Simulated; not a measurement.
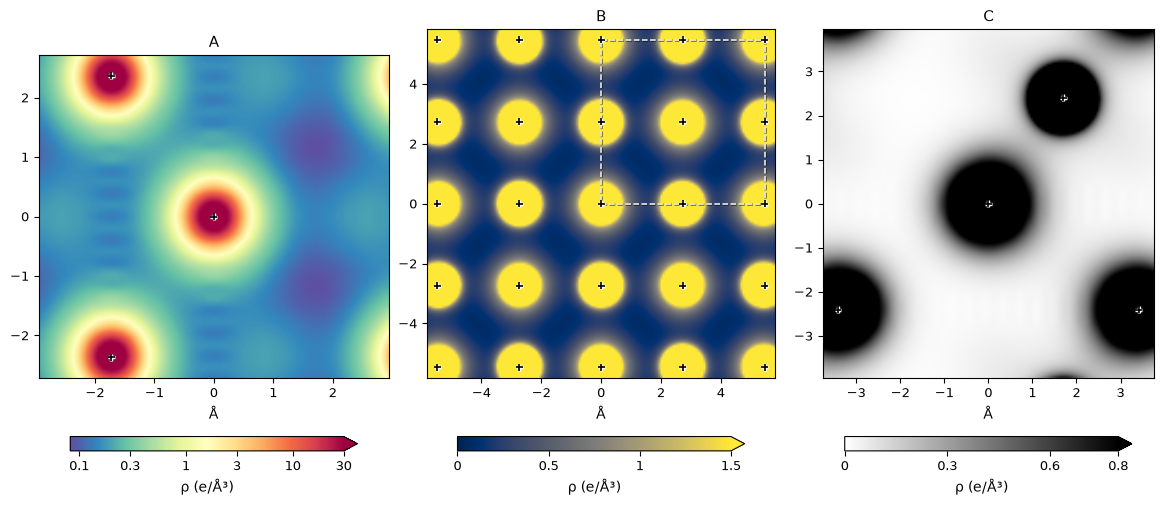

The valence pseudo-density of 3 systems, each on a plane through atoms (crosses mark nuclei in the plane).

The calculation used Kohn-Sham DFT of a periodic cell, HSE06 form with a typed share of exact exchange, built-in PAW.

System 1: Ge, the (100) plane of the conventional cell. Space group Cmcm; a cell that goes back to a database of computed crystals (as listed there, or changed since), not necessarily the ambient phase; computed pressure about 2 GPa in this cell.

```
Ge
1.0
     2.97611    0.00000    0.00000
     0.00000    5.18938    0.00000
     0.00000    0.00000    4.72760
Ge
4
Cartesian
  0.0000 3.4590 3.5457
  1.4881 0.8643 3.5457
  0.0000 1.7304 1.1819
  1.4881 4.3251 1.1819
```

System 2: MnI2, the (110) plane of the conventional cell. Space group P-3m1; not relaxed (largest force 0.4 eV/Å); spin-polarised.

System 3: MnSe, the (001) plane of the conventional cell. Space group Fm-3m; a cell that goes back to a database of computed crystals (as listed there, or changed since), not necessarily the ambient phase; spin-polarised.

```cif
data_structure
_symmetry_space_group_name_H-M 'P 1'
_symmetry_Int_Tables_number 1
_cell_length_a 5.4686
_cell_length_b 5.4686
_cell_length_c 5.4686
_cell_angle_alpha 90.000
_cell_angle_beta 90.000
_cell_angle_gamma 90.000
_cell_volume 163.54
loop_
_atom_site_label
_atom_site_type_symbol
_atom_site_fract_x
_atom_site_fract_y
_atom_site_fract_z
_atom_site_occupancy
Se1 Se 0.50000 0.00000 0.00000 1
Se2 Se 0.00000 0.50000 0.00000 1
Se3 Se 0.00000 0.00000 0.50000 1
Se4 Se 0.50000 0.50000 0.50000 1
Mn1 Mn 0.00000 0.00000 0.00000 1
Mn2 Mn 0.50000 0.50000 0.00000 1
Mn3 Mn 0.50000 0.00000 0.50000 1
Mn4 Mn 0.00000 0.50000 0.50000 1
```

> Which map belongs to which system?

Panel A is system 1, Ge: the plane holds Ge. Ge–Ge (2.93 Å): the density is about 0.21 e/Å³ at the midpoint. Panel B is system 3, MnSe: the plane holds Se and Mn. Mn–Se (2.73 Å): ρ is about 0.28 e/Å³ halfway, with its minimum of 0.25 e/Å³ about 1.2 Å from Mn. Panel C is system 2, MnI2: the plane holds I and Mn. Mn–I (2.95 Å): ρ is about 0.27 e/Å³ halfway, with its minimum of 0.22 e/Å³ about 1.3 Å from Mn.

Timing: 3 timed runs behind this (inputs of 2 to 3 atoms) took 6.2 to 53 s of wall time each, on 2 threads of Intel Xeon 6975P-C (Granite Rapids) or Intel Xeon Platinum 8259CL (Skylake/Cascade Lake). Launch command: `dft run input.yaml --threads 2 --pin off --max-ram 5632MiB --backend cpu --events-out ev --progress --plain --runs-dir out`. The hosts were shared, so the times are rough. The program was a development build.
